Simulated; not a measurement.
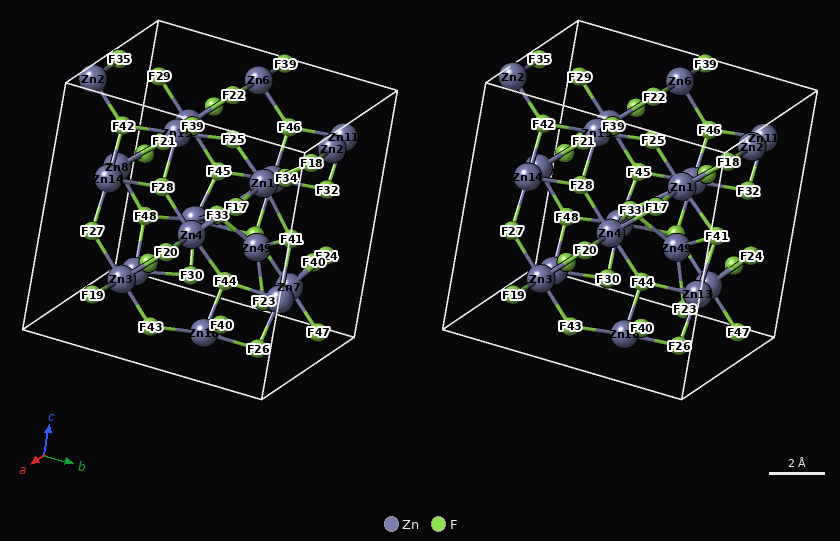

Two geometries of a defect cell of composition Zn17F32 (cell charge +1), drawn at one scale. One is the start of a relaxation, the other its converged end. The picture is a ball-and-stick view of the cell of the calculation (origin shifted), seen slightly off an axis.

Method: DFT PBE, scalar-relativistic, plane waves, PAW. Settings: plane-wave cutoff 420 eV; k-point mesh 2 × 2 × 2; occupations gaussian; smearing width 0.01 eV; mesh shifted by (0.5, 0.5, 0.5); collinear spin; atoms relaxed in a fixed cell; force threshold 0.025 eV/Å; at most 45 steps.

Which one is relaxed?

Answer. The left one is the relaxed one. Case: Zn interstitial, charge +1, atoms relaxed at the host's cell. The largest moves, 0.31 Å, are those of F atoms. By element the largest moves are F 0.31 Å, Zn 0.21 Å. The cell doesn't change. Near-neighbour distances that change, for instance: F–Zn 2.279 → 1.968 Å, F–Zn 2.035 → 2.168 Å, F–Zn 2.250 → 2.316 Å, F–Zn 2.203 → 2.264 Å. Bond angles that change, for instance: F–Zn–F 170.6° → 157.3°, F–Zn–F 98.0° → 85.7°, F–Zn–F 90.2° → 80.1°. Over 5 accepted moves (6 points after the start) the energy falls by 1.117 eV per cell of the calculation. The largest force component goes from 0.76 to 0.013 eV/Å. The line search rejected the trial step at point 3 of the run, counted from 0.

Limits of the set-up: the cell is charged, on a uniform background, and energies carry no finite-size correction.

Time and hardware: the PBE relaxation behind this (49 atoms in its input) took 4.9 min (wall time) on 4 threads of AMD EPYC 7B13 (Zen 3), with a peak memory of 3.3 GiB. Command: `dft run input.yaml --threads 4 --pin off --max-ram 6144MiB --backend cpu --events-out ev --progress --plain --runs-dir out`. The machine was shared, and the program was a development build.
